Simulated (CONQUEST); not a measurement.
## Geometry relaxation of YSb (part 1 of 2)

System: YSb (4 atoms in the cell).
Method: Kohn-Sham DFT of a periodic cell, PBE, PseudoDojo NC PBE, no spin polarisation (CONQUEST 1.3).

The structure derives from an entry of the Crystallography Open Database. It belongs to a series of runs on one base structure; here: volume scaled by 0.96.

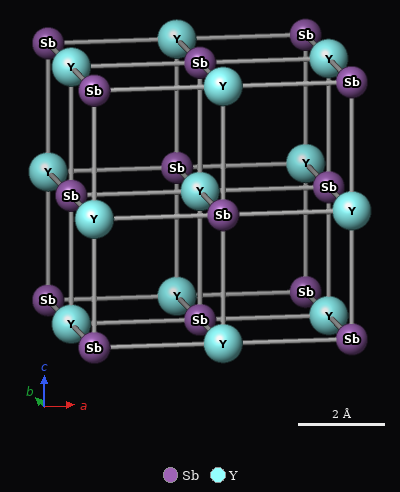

Figure 1. The input geometry (ball-and-stick view of the cell 2 times as large as that of the calculation, set on its symmetry axes, seen slightly off an axis). Near neighbours in the crystal (not all of them lie inside the picture): Sb has 6 Y at 3.05 Å; Y has 6 Sb at 3.05 Å.

### Input
```
IO.Title YSb
IO.Coordinates coords.dat
IO.FractionalAtomicCoords F
IO.Iprint 2
IO.Iprint_init 1
General.NumberOfSpecies 2
General.PseudopotentialType hamann
AtomMove.TypeOfRun cg
Grid.GridCutoff 100
DM.SolutionMethod diagon
Diag.MPMesh T
Diag.GammaCentred T
Diag.MPMeshX 4
Diag.MPMeshY 4
Diag.MPMeshZ 3
Diag.kT 0.00734986
minE.SCTolerance 1e-6
Diag.SmearingType 1
Diag.MPOrder 2
SC.MaxIters 100
IO.AtomChargeOutput T
AtomMove.NumSteps 25
AtomMove.WriteExtXYZ T
AtomMove.OutputFreq 1
AtomMove.WriteXSF F
AtomMove.MaxForceTol 1e-3
AtomMove.OptCell T
AtomMove.OptCellMethod 1
AtomMove.StressTolerance 0.2
AtomMove.CGLineMin safe
%block ChemicalSpeciesLabel
1 121.750 Sb
2 88.910 Y
%endblock
```

Run on 1 thread of Intel Xeon @ 2.50GHz (Skylake/Cascade Lake), 16 GiB of memory available, shared host.

Launched with:
```bash
Conquest
```

### Output
```
Simulation cell dimensions:     8.1595 a0 x     8.1595 a0 x    11.5393 a0

      Atomic coordinates (a0)
         Atom         X         Y         Z  Species
            1    0.0000    0.0000    0.0000        1
            2    4.0798    4.0798    5.7697        1
            3    0.0000    0.0000    5.7697        2
            4    4.0798    4.0798    0.0000        2

         Monkhorst-Pack mesh:   4 x   4 x   3 gamma-centred
        This calculation includes non-local pseudopotentials,
         with a maximum core radius of      8.94382930

    Job title: YSb
    Job to be run: CG cell relaxation

    Ground state search:
      Support functions represented with PAO basis
      1:1 PAO to SF mapping
      Non-spin-polarised electrons
      Solving for the K matrix using diagonalisation
      Using order  2 Methfessel-Paxton smearing

    Integration grid size:     40 x   40 x   60

    Integration grid spacing:  0.204 a0 x 0.204 a0 x 0.192 a0

    Number of species:  2
    --------------------------------------------------------
    |   #  mass (au)  Charge (e)  SF Rad (a0)  NSF  Label  |
    --------------------------------------------------------
    |   1    121.750      15.000        7.752    9  Sb     |
    |   2     88.910      11.000        9.179   10  Y      |
    --------------------------------------------------------
          SCF tolerance:                 0.00000100
          SCF iterations:               100

    The functional used will be GGA PBE96

           radial cut-off to be used is taken to be max PAO cut-off radius for this species:    7.435009

           greatest ang. mom. for making density from PAOs:  2

           radial cut-off to be used is taken to be max PAO cut-off radius for this species:    8.943829

           greatest ang. mom. for making density from PAOs:  2
    Minimum blocs/proc is     1500. Maximum blocs/proc is     1500
    set_atom_dens: In set_atomic_density, electrons :      52.000000000000
 matrix_size & matrix_size_padH =           38          38

    Screened ion int: energy:    -194.897405284981 Ha

    cell_cg_run: starting relaxation with safemin line minimisation
    cell_cg_run: tolerance:   0.2000 GPa Maximum steps:   25
      PulayMixSC: Starting Pulay mixing, A_up =  0.500 A_dn =  0.500
      PulayMixSC: Spin non-polarised calculation.
          Harris-Foulkes Energy            :      -263.602834744416668 Ha
          Free Energy (E-TS)               :      -263.602734200984230 Ha
      PulayMixSC: Pulay iteration     1 residual:              0.13223E-02
          Harris-Foulkes Energy            :      -263.589823897763665 Ha
          Free Energy (E-TS)               :      -263.590037031666725 Ha
      PulayMixSC: Pulay iteration     2 residual:              0.40314E-03
          Harris-Foulkes Energy            :      -263.589939848826475 Ha
          Free Energy (E-TS)               :      -263.590154804920985 Ha
      PulayMixSC: Pulay iteration     3 residual:              0.19799E-03
          Harris-Foulkes Energy            :      -263.590041086443307 Ha
          Free Energy (E-TS)               :      -263.590260015311003 Ha
      PulayMixSC: Pulay iteration     4 residual:              0.80980E-05
          Harris-Foulkes Energy            :      -263.590041469600123 Ha
          Free Energy (E-TS)               :      -263.590259132350297 Ha
      PulayMixSC: Pulay iteration     5 residual:              0.13878E-05
          Harris-Foulkes Energy            :      -263.590041635782768 Ha
          Free Energy (E-TS)               :      -263.590259506575990 Ha
      PulayMixSC: Pulay iteration     6 residual:              0.11132E-06
      PulayMixSC: Reached SCF tolerance of  0.11132E-06 after      6 iterations
      | Number of electrons      =        52.000107
      | GS Energy with kT -> 0   =      -263.590205038877684 Ha
      | Free Energy as E-TS      =      -263.590259506575990 Ha
      |* Harris-Foulkes energy   =      -263.590041635782768 Ha
      |* DFT total energy        =      -263.590041635613034 Ha

      force: Forces on atoms (Ha/a0)
      force:  Atom   X              Y              Z
      force:     1   0.0000000000   0.0000000000  -0.0000000000
      force:     2   0.0000000000   0.0000000000  -0.0000000000
      force:     3   0.0000000000   0.0000000000   0.0000000000
      force:     4   0.0000000000  -0.0000000000  -0.0000000000

      force: Maximum force :        0.00000000(Ha/a0) on atom         2 in z direction
      force: Force Residual:        0.00000000 Ha/a0
      force: Total stress:         -2.56430126    -2.56430126    -2.17027657 GPa
      force: Average pressure:      2.43295970 GPa

      get_E_and_F: Change in energy during last step of electronic optimisation: -0.16618E-06

    GeomOpt - Iter:    0 MaxStr:   2.56430126 GPa H:    -263.59004164 Ha dH:   0.00000000Ha

      safemin_cell: seeking bracketing triplet of points

      PulayMixSC: Starting Pulay mixing, A_up =  0.500 A_dn =  0.500
      PulayMixSC: Spin non-polarised calculation.
          Harris-Foulkes Energy            :      -263.590819590170781 Ha
          Free Energy (E-TS)               :      -263.590991913262826 Ha
      PulayMixSC: Pulay iteration     1 residual:              0.46231E-04
          Harris-Foulkes Energy            :      -263.590777145685934 Ha
          Free Energy (E-TS)               :      -263.590966946899073 Ha
      PulayMixSC: Pulay iteration     2 residual:              0.15767E-04
          Harris-Foulkes Energy            :      -263.590778286813816 Ha
          Free Energy (E-TS)               :      -263.590965326717537 Ha
      PulayMixSC: Pulay iteration     3 residual:              0.65182E-05
          Harris-Foulkes Energy            :      -263.590778735501090 Ha
          Free Energy (E-TS)               :      -263.590965675014786 Ha
      PulayMixSC: Pulay iteration     4 residual:              0.24493E-06
      PulayMixSC: Reached SCF tolerance of  0.24493E-06 after      4 iterations
      | Number of electrons      =        52.000091
      | GS Energy with kT -> 0   =      -263.590918940136362 Ha
      | Free Energy as E-TS      =      -263.590965675014786 Ha
      |* Harris-Foulkes energy   =      -263.590778735501090 Ha
      |* DFT total energy        =      -263.590778735333174 Ha
      get_E_and_F: Change in energy during last step of electronic optimisation: -0.44869E-06
      PulayMixSC: Starting Pulay mixing, A_up =  0.500 A_dn =  0.500
      PulayMixSC: Spin non-polarised calculation.
          Harris-Foulkes Energy            :      -263.590981558420992 Ha
          Free Energy (E-TS)               :      -263.591140892221972 Ha
      PulayMixSC: Pulay iteration     1 residual:              0.22413E-04
          Harris-Foulkes Energy            :      -263.590966508661381 Ha
          Free Energy (E-TS)               :      -263.591135203954309 Ha
      PulayMixSC: Pulay iteration     2 residual:              0.77313E-05
          Harris-Foulkes Energy            :      -263.590968077888760 Ha
          Free Energy (E-TS)               :      -263.591135093021194 Ha
      PulayMixSC: Pulay iteration     3 residual:              0.32083E-05
          Harris-Foulkes Energy            :      -263.590967956828194 Ha
          Free Energy (E-TS)               :      -263.591134916224178 Ha
      PulayMixSC: Pulay iteration     4 residual:              0.12171E-06
      PulayMixSC: Reached SCF tolerance of  0.12171E-06 after      4 iterations
      | Number of electrons      =        52.000091
      | GS Energy with kT -> 0   =      -263.591093176375182 Ha
      | Free Energy as E-TS      =      -263.591134916224178 Ha
      |* Harris-Foulkes energy   =      -263.590967956828194 Ha
      |* DFT total energy        =      -263.590967956810914 Ha
      get_E_and_F: Change in energy during last step of electronic optimisation:  0.12106E-06
      PulayMixSC: Starting Pulay mixing, A_up =  0.500 A_dn =  0.500
      PulayMixSC: Spin non-polarised calculation.
          Harris-Foulkes Energy            :      -263.591062949261868 Ha
          Free Energy (E-TS)               :      -263.591183150418999 Ha
      PulayMixSC: Pulay iteration     1 residual:              0.32725E-04
          Harris-Foulkes Energy            :      -263.591034666073369 Ha
          Free Energy (E-TS)               :      -263.591171026463655 Ha
      PulayMixSC: Pulay iteration     2 residual:              0.11422E-04
          Harris-Foulkes Energy            :      -263.591036556843733 Ha
          Free Energy (E-TS)               :      -263.591169930467402 Ha
      PulayMixSC: Pulay iteration     3 residual:              0.47628E-05
          Harris-Foulkes Energy            :      -263.591037221348643 Ha
          Free Energy (E-TS)               :      -263.591170510929771 Ha
      PulayMixSC: Pulay iteration     4 residual:              0.18259E-06
      PulayMixSC: Reached SCF tolerance of  0.18259E-06 after      4 iterations
      | Number of electrons      =        52.000093
      | GS Energy with kT -> 0   =      -263.591137188534503 Ha
      | Free Energy as E-TS      =      -263.591170510929771 Ha
      |* Harris-Foulkes energy   =      -263.591037221348643 Ha
      |* DFT total energy        =      -263.591037221295892 Ha
      get_E_and_F: Change in energy during last step of electronic optimisation: -0.66450E-06
      PulayMixSC: Starting Pulay mixing, A_up =  0.500 A_dn =  0.500
      PulayMixSC: Spin non-polarised calculation.
          Harris-Foulkes Energy            :      -263.590716763371518 Ha
          Free Energy (E-TS)               :      -263.590774094186486 Ha
      PulayMixSC: Pulay iteration     1 residual:              0.47210E-04
          Harris-Foulkes Energy            :      -263.590666187142858 Ha
          Free Energy (E-TS)               :      -263.590748986870381 Ha
      PulayMixSC: Pulay iteration     2 residual:              0.16765E-04
          Harris-Foulkes Energy            :      -263.590668975713925 Ha
          Free Energy (E-TS)               :      -263.590746838567611 Ha
      PulayMixSC: Pulay iteration     3 residual:              0.70554E-05
          Harris-Foulkes Energy            :      -263.590669009265469 Ha
          Free Energy (E-TS)               :      -263.590746807136384 Ha
      PulayMixSC: Pulay iteration     4 residual:              0.27229E-06
      PulayMixSC: Reached SCF tolerance of  0.27229E-06 after      4 iterations
      | Number of electrons      =        52.000082
      | GS Energy with kT -> 0   =      -263.590727357668641 Ha
      | Free Energy as E-TS      =      -263.590746807136384 Ha
      |* Harris-Foulkes energy   =      -263.590669009265469 Ha
      |* DFT total energy        =      -263.590669009150020 Ha
      get_E_and_F: Change in energy during last step of electronic optimisation: -0.33552E-07

      safemin_cell: Interpolating minimum

      PulayMixSC: Starting Pulay mixing, A_up =  0.500 A_dn =  0.500
      PulayMixSC: Spin non-polarised calculation.
          Harris-Foulkes Energy            :      -263.591064835375505 Ha
          Free Energy (E-TS)               :      -263.591222724077909 Ha
      PulayMixSC: Pulay iteration     1 residual:              0.53931E-04
          Harris-Foulkes Energy            :      -263.591054274105204 Ha
          Free Energy (E-TS)               :      -263.591190255789343 Ha
      PulayMixSC: Pulay iteration     2 residual:              0.19125E-04
          Harris-Foulkes Energy            :      -263.591046627036746 Ha
          Free Energy (E-TS)               :      -263.591187592915503 Ha
      PulayMixSC: Pulay iteration     3 residual:              0.80976E-05
          Harris-Foulkes Energy            :      -263.591045933232010 Ha
          Free Energy (E-TS)               :      -263.591187032590256 Ha
      PulayMixSC: Pulay iteration     4 residual:              0.30418E-06
      PulayMixSC: Reached SCF tolerance of  0.30418E-06 after      4 iterations
      | Number of electrons      =        52.000093
      | GS Energy with kT -> 0   =      -263.591151757750652 Ha
      | Free Energy as E-TS      =      -263.591187032590256 Ha
      |* Harris-Foulkes energy   =      -263.591045933232010 Ha
      |* DFT total energy        =      -263.591045932975703 Ha

      force: Forces on atoms (Ha/a0)
      force:  Atom   X              Y              Z
      force:     1   0.0000000000  -0.0000000000   0.0000000000
      force:     2   0.0000000000   0.0000000000  -0.0000000000
      force:     3  -0.0000000000  -0.0000000000  -0.0000000000
      force:     4   0.0000000000   0.0000000000  -0.0000000000

      force: Maximum force :        0.00000000(Ha/a0) on atom         3 in z direction
      force: Force Residual:        0.00000000 Ha/a0
      force: Total stress:          0.19893076     0.19893076    -0.05714527 GPa
      force: Average pressure:     -0.11357208 GPa

      get_E_and_F: Change in energy during last step of electronic optimisation:  0.69380E-06
      safemin_cell: exit after    5 iterations with enthalpy     -263.5910459332 Ha

    cell_cg_run: simulation cell dimensions:
           8.25708 a0 x      8.25708 a0 x     11.62188 a0

    GeomOpt - Iter:    1 MaxStr:   0.19893076 GPa H:    -263.59104593 Ha dH:  -0.00100430Ha

    Maximum stress:                0.19893076 GPa
    Stress tolerance:              0.20000000 GPa
    Change in stress:              2.20005165 GPa
    Enthalpy change:              -0.00100430 Ha
    Enthalpy tolerance:            0.00001000 Ha

      safemin_cell: seeking bracketing triplet of points
```
